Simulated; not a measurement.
## ZrO$_{2}$: a changed input and its effect

System: ZrO$_{2}$ (6 atoms in the cell).
Method of run 1: DFT, PBE, plane waves, PAW, Ueff = 8 eV on Zr d, no spin polarisation.

The structure derives from an entry of the Crystallography Open Database. Text and figures count atoms from 1; the logs count them from 0 in places.

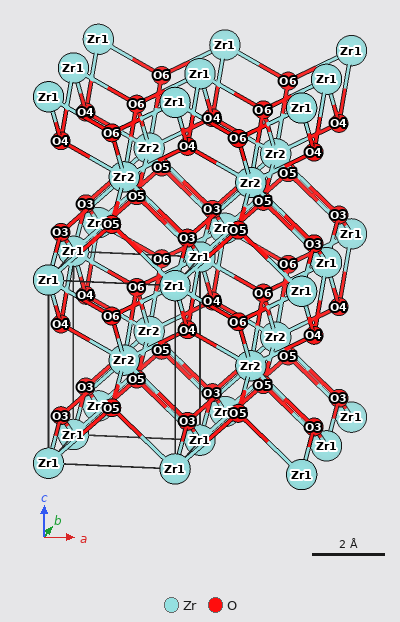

**Figure 1.** The structure (ball-and-stick view of the cell of the calculation, repeated 2 × 2 × 2, seen slightly off an axis; atoms are numbered from 1 in the order of the input).

## The input, run 1
```yaml
crystal:
  lattice:
    - [3.6210708603, 0.0, 0.0]
    - [0.0, 3.6210708603, 0.0]
    - [0.0, 0.0, 5.2824584807]
  atoms:
    - { symbol: Zr, position: [0.0, 0.0, 0.0] }
    - { symbol: Zr, position: [0.5, 0.5, 0.5] }
    - { symbol: O, position: [0.0, 0.5, 0.1814297845] }
    - { symbol: O, position: [0.0, 0.5, 0.6814297845] }
    - { symbol: O, position: [0.5, 0.0, 0.3185702155] }
    - { symbol: O, position: [0.5, 0.0, 0.8185702155] }
basis:
  ecutwfc: 420
kpoints:
  mp_grid: { grid: [6, 6, 4] }
hamiltonian:
  xc: pbe
  hubbard: { sites: [{ species: Zr, l: d, u_eff: 8.0 }], double_counting: fll }
scf:
  occupations: { method: gaussian, width: 0.05 }
output:
  forces: true
  eigenvalues: true
  stress: true
```

Command:
```bash
dft run input.yaml --threads 2 --pin off --max-ram 5120MiB --backend cpu --events-out ev --progress --plain --runs-dir out
```

Hardware: 2 threads of Intel Xeon (Sapphire Rapids), 32 GiB of memory available, shared host.

## Output, shortened to warnings, some set-up lines, iterations and results (run 1)
```
Basis set: ecut = 420 eV, 1345 PW (Γ), exchange–correlation on 50×50×72 points (8 copies of the dense FFT grid, shifted against one another)
Symmetry: 16 space group operations
k-points: 30 of 144
Initial density: superposition of atomic densities (chi_scale 0.1, normalization cell, long waves of neutral atoms under a Hubbard term (reshape's long-wave potential 0.00 eV rms, cloud 2.41 Å wide))
[...]
SCF iter   1: F=—  HF=-10636.211372 eV  |F-HF|=—  |Δ(HF+E_count)|=         —  Δρ=9.31e-2  dr2=6.27e0  ethr=3.10e-3  ⟨swp⟩=5.2  Hψ=3638  notcnv=0
SCF iter   2: F=—  HF=-10635.036646 eV  |F-HF|=—  |Δ(HF+E_count)|=    1.17e0  Δρ=4.34e-2  dr2=5.88e-1  ethr=3.10e-3  ⟨swp⟩=2.0  Hψ=1747  notcnv=0  defer=54
SCF iter   3: F=—  HF=-10635.088008 eV  |F-HF|=—  |Δ(HF+E_count)|=   5.14e-2  Δρ=2.15e-2  dr2=2.04e-1  ethr=1.22e-3  ⟨swp⟩=2.1  Hψ=1019  notcnv=0  defer=53
SCF iter   4: F=—  HF=-10635.142558 eV  |F-HF|=—  |Δ(HF+E_count)|=   5.45e-2  Δρ=2.37e-3  dr2=3.71e-3  ethr=4.24e-4  ⟨swp⟩=2.7  Hψ=1454  notcnv=0  defer=53
SCF iter   5: F=—  HF=-10635.146210 eV  |F-HF|=—  |Δ(HF+E_count)|=   3.65e-3  Δρ=5.60e-4  dr2=2.17e-4  ethr=7.72e-6  ⟨swp⟩=2.1  Hψ=1377  notcnv=0  defer=52
SCF iter   6: F=—  HF=-10635.146479 eV  |F-HF|=—  |Δ(HF+E_count)|=   2.68e-4  Δρ=1.73e-4  dr2=1.68e-5  ethr=4.53e-7  ⟨swp⟩=2.0  Hψ=1283  notcnv=0  defer=52
SCF iter   7: F=—  HF=-10635.146491 eV  |F-HF|=—  |Δ(HF+E_count)|=   1.26e-5  Δρ=2.39e-5  dr2=2.60e-7  ethr=3.50e-8  ⟨swp⟩=2.1  Hψ=1382  notcnv=0  defer=49
SCF iter   8: F=-10635.146492 eV  HF=-10635.146492 eV  |F-HF|=1.52e-8  |Δ(HF+E_count)|=   6.76e-7  Δρ=4.35e-6  dr2=8.72e-9  ethr=2.08e-10  ⟨swp⟩=10.3  Hψ=4335  notcnv=0
SCF 1 converged in 8 iterations: F = -10635.146492 eV  dr2 = 8.72e-9
SCF converged after 8 iterations
Free energy (F): -10635.146492 eV
Harris-Foulkes:  -10635.146492 eV  (|F-HF|=1.52e-8)
Internal energy: -10635.146492 eV  (E = F + TS)
E sigma→0 (E₀):  -10635.146492 eV
Fermi energy:    14.403384 eV
--- Per-component energies (eV) ---
  E_band       = -149.808623
  E_kinetic    = 1380.534653
  E_local      = -2412.873352  (includes V_loc(G=0)·N_el)
  E_nonlocal   = 339.991797
  E_hartree    = 800.720137
  E_xc         = -625.457631
  E_vxc        = -767.389509  (∫ρ·V_xc dr)
  E_hubbard    = 11.660128  (on-site DFT+U / exact-exchange correction)
  E_vhub       = 8.783739  (the Hubbard potential's part of the band-sum identity)
  E_paw        = -6537.993191  (= ΣΔE_a)
  E_vpaw       = -300.307163  (= ΣTr[D̂ρ^β])
  E_aug_tail   = 0.010169  (compensation charges beyond the density's cutoff)
  E_ewald      = -3591.739201
  E_smearing   = -0.000000  (= −TS)
  E_closure    = 0.000000  (closes the sum)
  Σ components = -10635.146492   (vs F -10635.146492, Δ=0.00e0)
--- Forces (eV/Å), atoms counted from 1 ---
  atom   1  Zr     0.00000000     0.00000000     0.00000000
  atom   2  Zr     0.00000000     0.00000000     0.00000000
  atom   3  O      0.00000000     0.00000000     0.95292818
  atom   4  O      0.00000000     0.00000000     0.95292818
  atom   5  O      0.00000000     0.00000000    -0.95292818
  atom   6  O      0.00000000     0.00000000    -0.95292818
  max |Σ_I F_I| component: 4.34e-19 eV/Å
--- Stress (GPa, compression-positive) ---
       15.035542       0.000000       0.000000
        0.000000      15.035542       0.000000
        0.000000       0.000000      13.395150
  P = ⅓ Tr σ = 14.4887 GPa (144.887 kbar)
Occupation matrices written to [file]
```

For run 2 the input was changed thus:
```diff
-  hubbard: { sites: [{ species: Zr, l: d, u_eff: 8.0 }], double_counting: fll }
+  write_density: true
+  write_potential: true
+  elf: true
+  volumetric_format: npy
```

How does run 2 compare with run 1?

The total energies belong to different models, so their difference says nothing on which is more stable or more accurate. The gap on the mesh goes from 5.86 to 4.03 eV. The pressure goes from 14.49 to 3.44 GPa. The largest force goes from 0.953 to 0.367 eV/Å. The SCF takes 6 iterations against 8. The two runs start from different initial densities, which also moves the count.

## Output, shortened to warnings, some set-up lines, iterations and results (run 2)
```
Basis set: ecut = 420 eV, 1345 PW (Γ), exchange–correlation on 50×50×72 points (8 copies of the dense FFT grid, shifted against one another)
Symmetry: 16 space group operations
k-points: 30 of 144
Initial density: superposition of atomic densities (neutral atoms: chi_scale 0, normalization atom), corrected by the library's trained network
[...]
SCF iter   1: F=—  HF=-10647.804347 eV  |F-HF|=—  |Δ(HF+E_count)|=         —  Δρ=3.08e-3  dr2=1.63e-3  ethr=1.77e-3  ⟨swp⟩=5.0  Hψ=3726  notcnv=0
SCF iter   2: F=—  HF=-10647.804450 eV  |F-HF|=—  |Δ(HF+E_count)|=   1.03e-4  Δρ=1.59e-3  dr2=4.30e-4  ethr=3.40e-6  ⟨swp⟩=2.2  Hψ=1757  notcnv=0
SCF iter   3: F=—  HF=-10647.804834 eV  |F-HF|=—  |Δ(HF+E_count)|=   3.84e-4  Δρ=4.67e-4  dr2=9.72e-5  ethr=8.97e-7  ⟨swp⟩=2.0  Hψ=1341  notcnv=0
SCF iter   4: F=—  HF=-10647.805015 eV  |F-HF|=—  |Δ(HF+E_count)|=   1.81e-4  Δρ=9.28e-5  dr2=3.25e-6  ethr=2.02e-7  ⟨swp⟩=2.0  Hψ=1319  notcnv=0
SCF iter   5: F=—  HF=-10647.805018 eV  |F-HF|=—  |Δ(HF+E_count)|=   3.32e-6  Δρ=1.85e-5  dr2=1.14e-7  ethr=6.78e-9  ⟨swp⟩=2.6  Hψ=1503  notcnv=0
SCF iter   6: F=-10647.805018 eV  HF=-10647.805018 eV  |F-HF|=1.81e-8  |Δ(HF+E_count)|=   1.16e-7  Δρ=6.68e-6  dr2=1.94e-8  ethr=2.08e-10  ⟨swp⟩=10.6  Hψ=5540  notcnv=0
SCF 1 converged in 6 iterations: F = -10647.805018 eV  dr2 = 1.94e-8
SCF converged after 6 iterations
Free energy (F): -10647.805018 eV
Harris-Foulkes:  -10647.805018 eV  (|F-HF|=1.81e-8)
Internal energy: -10647.805018 eV  (E = F + TS)
E sigma→0 (E₀):  -10647.805018 eV
Fermi energy:    12.758437 eV
--- Per-component energies (eV) ---
  E_band       = -163.961473
  E_kinetic    = 1374.737211
  E_local      = -2408.626925  (includes V_loc(G=0)·N_el)
  E_nonlocal   = 343.329054
  E_hartree    = 795.878195
  E_xc         = -623.390618
  E_vxc        = -764.887293  (∫ρ·V_xc dr)
  E_paw        = -6538.002739  (= ΣΔE_a)
  E_vpaw       = -300.282528  (= ΣTr[D̂ρ^β])
  E_aug_tail   = 0.010006  (compensation charges beyond the density's cutoff)
  E_ewald      = -3591.739201
  E_smearing   = -0.000000  (= −TS)
  E_closure    = 0.000000  (closes the sum)
  Σ components = -10647.805018   (vs F -10647.805018, Δ=0.00e0)
--- Forces (eV/Å), atoms counted from 1 ---
  atom   1  Zr     0.00000000     0.00000000    -0.00000000
  atom   2  Zr     0.00000000     0.00000000    -0.00000000
  atom   3  O      0.00000000     0.00000000     0.36739611
  atom   4  O      0.00000000     0.00000000     0.36739611
  atom   5  O      0.00000000     0.00000000    -0.36739611
  atom   6  O      0.00000000     0.00000000    -0.36739611
  max |Σ_I F_I| component: 0.00e0 eV/Å
--- Stress (GPa, compression-positive) ---
        2.704799       0.000000       0.000000
        0.000000       2.704799       0.000000
        0.000000       0.000000       4.918393
  P = ⅓ Tr σ = 3.4427 GPa (34.427 kbar)
```

## The two runs side by side

| quantity | run 1 | run 2 |
| --- | --- | --- |
| outcome | converged | converged |
| free energy per atom (eV) | −1772.5244 | −1774.6342 |
| gap on the mesh (eV) | 5.86 | 4.03 |
| pressure (GPa) | 14.49 | 3.44 |
| largest force (eV/Å) | 0.953 | 0.367 |
| SCF iterations | 8 | 6 |
| irreducible k-points | 30 | 30 |
| plane waves at Γ | 1345 | 1345 |
| wall time (shared host) | 2.1 s | 1.5 s |

For run 1: The cell is under a pressure of 14.5 GPa at this level, so it is not at its volume of zero pressure.
